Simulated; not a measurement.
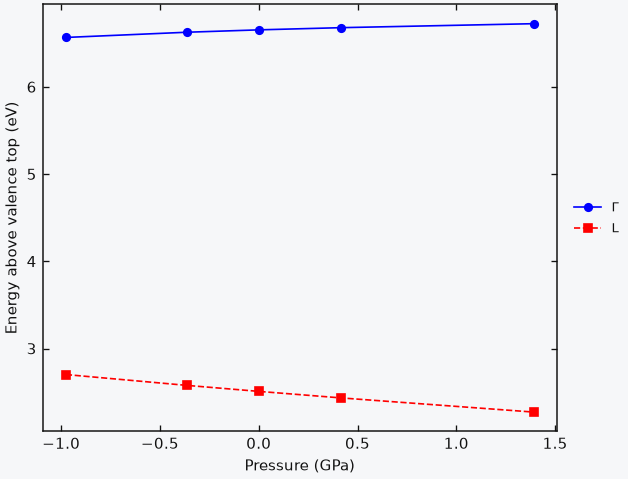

Lowest conduction level at Γ, counted from the valence-band top at L, and the lowest one over the whole k mesh, at L.

System: rocksalt TlBr, space group Fm-3m, 2 atoms in the primitive cell. The cell is scaled uniformly. Level of theory: r2SCAN, built-in PAW set, no spin polarisation, no spin-orbit coupling, 6×6×6 k mesh, 500 eV cutoff, Fermi-Dirac smearing of 0.02 eV.

Question: How does each level move from −1.0 GPa to 1.4 GPa?

Answer: Γ rises by 0.15 eV and L falls by 0.43 eV.

Question: What are the pressure coefficients?

Answer: Straight lines through the points have slopes of +65 at Γ and −181 at L (meV per GPa).

The values:
| pressure | Γ (eV) | L (eV) | volume (Å³/atom) |
| --- | --- | --- | --- |
| −1.0 GPa | 6.57 | 2.70 | 39.57 |
| −0.4 GPa | 6.63 | 2.58 | 38.07 |
| 0.0 GPa | 6.65 | 2.51 | 37.33 |
| 0.4 GPa | 6.68 | 2.43 | 36.58 |
| 1.4 GPa | 6.72 | 2.27 | 35.11 |

The PAW data sets were made with another functional. Spin-orbit coupling is left out, which matters for Tl and Br. The usual form of TlBr is CsCl-type.

Cost: 5 timed runs behind this (inputs of 2 atoms) took 5.8 to 16 s of wall time each (median 5.9 s), on one thread (processor not recorded). The program was a development build.
